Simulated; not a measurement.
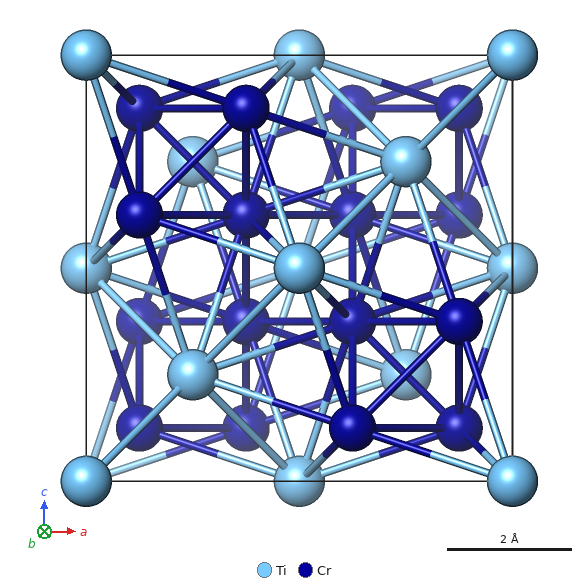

An orthographic ball-and-stick view of the structure, along the b axis. The wireframe shows the conventional unit cell.

Size of the cell: a = 6.89 Å, b = 6.89 Å, c = 6.89 Å, α = 90.00°, β = 90.00°, γ = 90.00°.

Bond cut-offs: Cr–Cr up to 2.73 Å, Cr–Ti up to 3.20 Å, Ti–Ti up to 3.27 Å (cut-off distances).

The composition is TiCr2.

To which lattice type does it belong?

Face-centred cubic.

What is Cr bonded to?

Six Ti and six Cr (about 2.9 Å to Ti, 2.4 Å to Cr).

In how many dimensions do the bonds extend?

The bonds build a three-dimensional framework.

The cell started as a structure listed in the Materials Project. The cell was then strained or its atoms displaced on purpose. A calculation with the program used it as input.

At this level of theory the cell isn't at rest (stretched, at -6 GPa), so its distances can differ from those at equilibrium, the more so the softer the solid.

Time and hardware: the r2SCAN single point behind this (6 atoms in its input) needed 11 s of wall time on one thread of Intel Xeon 6975P-C (Granite Rapids). The host was shared with other jobs. The program was a development build.
